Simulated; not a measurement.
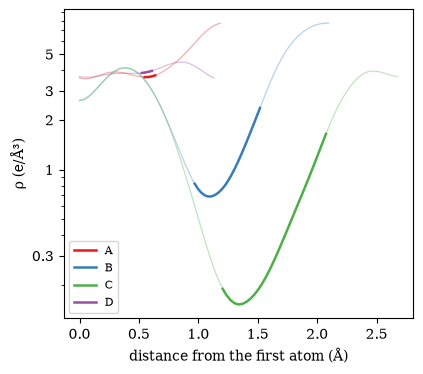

The picture shows: Zr12N2O25 (slab). Valence charge density (pseudo) along straight lines between neighbouring atoms. Thin, pale parts lie inside the atomic spheres.

Not relaxed (largest force component 0.9 eV/Å).

These are results of an electronic-structure code, DFT PBE+D3(BJ), scalar-relativistic, plane waves, PAW, not measurements.

In a PAW calculation such maps are meaningful between the atoms, not at the nuclei.

The calculation's input:

```
crystal:
  lattice:
    - [7.1949024962, 0.0, 0.0]
    - [-3.5974512481, 6.2309683394, 0.0]
    - [0.0, 0.0, 27.7811666103]
  atoms:
    - { symbol: O, position: [0.5, 0.5, 0.2879648689] }
    - { symbol: O, position: [0.5, 0.0, 0.2879648689] }
    - { symbol: O, position: [0.0, 0.5, 0.2879648689] }
    - { symbol: O, position: [0.0, 0.0, 0.2879648689] }
    - { symbol: Zr, position: [0.3333333333, 0.1666666667, 0.314397404] }
    - { symbol: Zr, position: [0.3333333334, 0.6666666667, 0.314397404] }
    - { symbol: Zr, position: [0.8333333334, 0.1666666667, 0.314397404] }
    - { symbol: Zr, position: [0.8333333333, 0.6666666667, 0.314397404] }
    - { symbol: O, position: [0.6666666667, 0.3333333333, 0.3408299391] }
    - { symbol: O, position: [0.6666666667, 0.8333333333, 0.3408299391] }
    - { symbol: O, position: [0.1666666667, 0.3333333333, 0.3408299391] }
    - { symbol: O, position: [0.1666666667, 0.8333333333, 0.3408299391] }
    - { symbol: O, position: [0.8333333333, 0.6666666667, 0.3936950092] }
    - { symbol: O, position: [0.8333333334, 0.1666666667, 0.3936950092] }
    - { symbol: O, position: [0.3333333334, 0.6666666667, 0.3936950092] }
    - { symbol: O, position: [0.3333333333, 0.1666666667, 0.3936950092] }
    - { symbol: Zr, position: [0.6668713887, 0.3337427774, 0.4191401801] }
    - { symbol: Zr, position: [0.6663379661, 0.8333126735, 0.4200720608] }
    - { symbol: Zr, position: [0.166834905, 0.3336698101, 0.4201786265] }
    - { symbol: Zr, position: [0.1669747075, 0.8333126735, 0.4200720608] }
    - { symbol: O, position: [0.007160745, 0.5048631866, 0.4476200157] }
    - { symbol: O, position: [-0.0014061605, -0.0028123209, 0.4453775257] }
    - { symbol: O, position: [0.4977024416, 0.5048631866, 0.4476200157] }
    - { symbol: O, position: [0.4967011626, -0.0065976748, 0.4468532576] }
    - { symbol: O, position: [0.1653086701, 0.8441617902, 0.4995879288] }
    - { symbol: O, position: [0.1588053231, 0.3176106462, 0.4986147782] }
    - { symbol: O, position: [0.67885312, 0.8441617902, 0.4995879288] }
    - { symbol: O, position: [0.6653321262, 0.3306642523, 0.4945422062] }
    - { symbol: Zr, position: [-0.0032719979, 0.4971773731, 0.5251578149] }
    - { symbol: Zr, position: [-0.0017438847, -0.0034877693, 0.5240994799] }
    - { symbol: Zr, position: [0.5004493711, 0.4971773731, 0.5251578149] }
    - { symbol: Zr, position: [0.5051021464, 0.0102042928, 0.5245235752] }
    - { symbol: O, position: [0.33061464, 0.66122928, 0.5513592915] }
    - { symbol: O, position: [0.3563822448, 0.1814315718, 0.5550072195] }
    - { symbol: O, position: [0.8242280249, 0.6484560497, 0.5530479972] }
    - { symbol: O, position: [0.825049327, 0.1814315718, 0.5550072195] }
    - { symbol: "N", position: [0.0078782004, 0.0157564007, 0.6203369748] }
    - { symbol: "N", position: [0.0565974864, 0.1131949728, 0.6548024599] }
    - { symbol: O, position: [0.107277051, 0.214554102, 0.6909009894] }
basis:
  ecutwfc: 420
kpoints:
  mp_grid: { grid: [3, 3, 1] }
hamiltonian:
  xc: pbe
  dispersion: d3bj
scf:
  occupations: { method: gaussian, width: 0.05 }
output:
  forces: true
  eigenvalues: true
  write_density: true
  volumetric_format: npy
efield:
  axis: 3
  dipole_correction: true
  ramp_width: 0.04
```

Launched as:

```sh
dft run input.yaml --threads 8 --pin off --max-ram 20480MiB --backend cpu --events-out ev --progress --plain --runs-dir out
```

> Which curve belongs to which contact (N–N, N–O, Zr–N and Zr–O)? The first atom named is at distance zero.

Curve A: N–O (1.19 Å): ρ is about 3.7 e/Å³ halfway. Curve B: Zr–O (2.09 Å): ρ is about 0.7 e/Å³ halfway. Curve C: Zr–N (2.68 Å): ρ at the midpoint is about 0.15 e/Å³. Curve D: N–N (1.13 Å): ρ at the midpoint is about 3.9 e/Å³.

The PBE+D3(BJ) single point behind this (39 atoms in its input) needed 23 s on 8 threads of Arm Neoverse V2, with a peak memory of 4 GiB. The host was shared, and the program was a development build.
